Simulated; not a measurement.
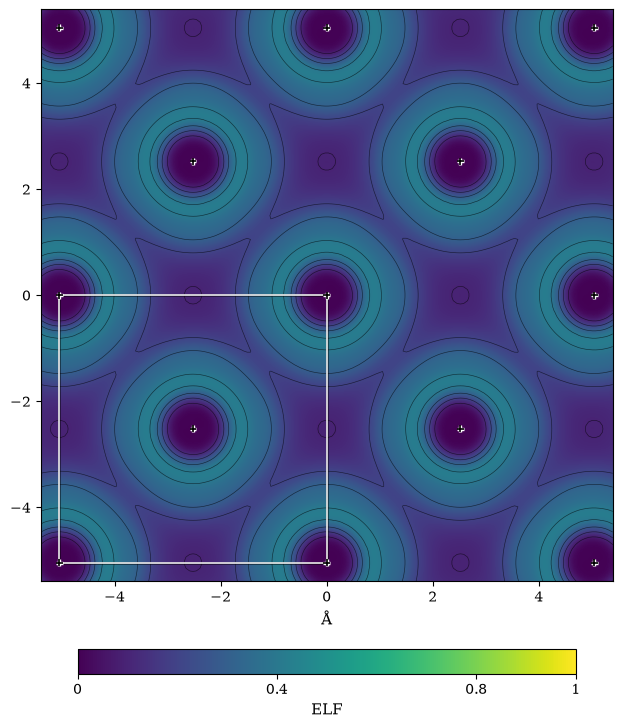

The electron localisation function on a plane through atoms (crosses mark nuclei in the plane).

Method: DFT PBE, scalar-relativistic, plane waves, PAW.

Candidates:
A. Pb, a = 5.04 Å, b = 5.04 Å, c = 5.04 Å, α = 90.00°, β = 90.00°, γ = 90.00°. Space group Fm-3m.
B. TiGa₁₅P₁₆ (cell with a defect), a = 9.54 Å, b = 9.54 Å, c = 9.54 Å, α = 109.47°, β = 109.47°, γ = 109.47°. Spin-polarised.
C. Au, a = 4.16 Å, b = 4.16 Å, c = 4.16 Å, α = 90.00°, β = 90.00°, γ = 90.00°. Space group Fm-3m; computed without spin polarisation.

Q: Which system is this?

A: Candidate A: Pb on the (001) plane of the conventional cell, which holds Pb. Pb–Pb (3.57 Å): the ELF is about 0.20 at the midpoint; no shared electron pair shows on this line.

Timing: 3 timed runs behind this took 8.3 s to 3.1 min of wall time each, on 1 to 8 threads of various Arm Neoverse and Intel Xeon processors. The hosts were shared with other jobs. The program was a development build.
